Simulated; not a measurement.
System: KBr, space group Fm-3m (No. 225).

The given structure:
```
CELL_PARAMETERS angstrom
0.00000 3.29250 3.29250
3.29250 0.00000 3.29250
3.29250 3.29250 0.00000
ATOMIC_POSITIONS crystal
K 0.00000 0.00000 0.00000
Br 0.50000 0.50000 0.50000
```

Computed with an electronic-structure code: biaxial strain in the xy plane and strain along z of a crystal, fractional coordinates fixed, by plane-wave density functional theory with PAW datasets, free energies less that of the undisturbed cell. Level: PBE, no spin polarisation.

wave cutoff 420 eV; k mesh 6×6×6; occupations Gaussian; smearing width 0.05 eV; k shift (0, 0, 0) (mesh steps); start as given.

Predict the map of the energy change over strain zz and strain xx = yy. The grid: strain zz −0.03, −0.015, 0, 0.015, 0.03 ; strain xx = yy −0.03, −0.015, 0, 0.015, 0.03.

At the origin a neighbouring grid point lies 4.78 meV/atom lower, so the given structure isn't at the minimum of this landscape. The energy change is least, −4.78 meV/atom, at strain zz of 0.015 and strain xx = yy of 0.015, and largest, 33.68 meV/atom, at strain zz of −0.03 and strain xx = yy of −0.03. Near the origin the softest direction lies along strain zz, turned by about 11° so that strain xx = yy takes the opposite sign; the curvature across the valley is 2.4 times that along it.

Energy change (meV/atom); rows strain xx = yy, columns strain zz:
|  | −0.03 | −0.015 | 0 | 0.015 | 0.03 |
| --- | --- | --- | --- | --- | --- |
| −0.03 | 33.68 | 26.32 | 21.42 | 18.55 | 17.33 |
| −0.015 | 19.21 | 12.37 | 7.99 | 5.62 | 4.90 |
| 0 | 10.17 | 3.86 | 0.00 | −1.85 | −2.07 |
| 0.015 | 5.65 | −0.12 | −3.45 | −4.78 | −4.49 |
| 0.03 | 4.89 | −0.34 | −3.13 | −3.94 | −3.13 |

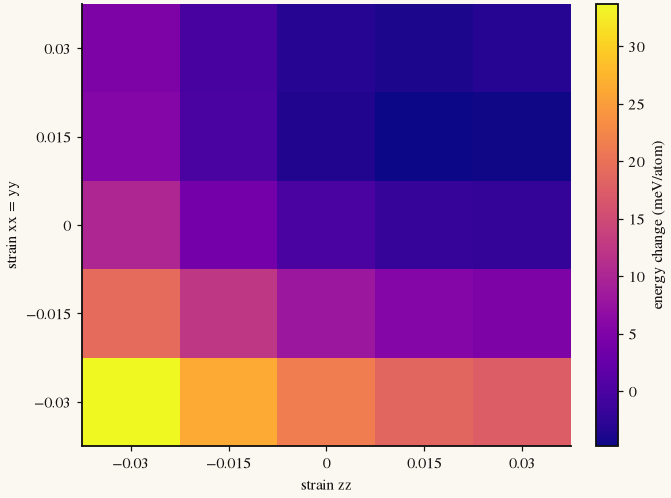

Keep in mind: reference crystal is not relaxed.

Cost: 25 of the runs behind this (PBE single point; inputs of 2 atoms) took 1 to 2.4 s of wall time each (median 1.7 s), on one thread of Arm Neoverse V1 or Arm Neoverse V2. Launch command: `dft run input.yaml --threads 1 --pin off --max-ram 2560MiB --backend cpu --events-out ev --progress --plain --runs-dir out`. The hosts were shared, and the program was a development build.
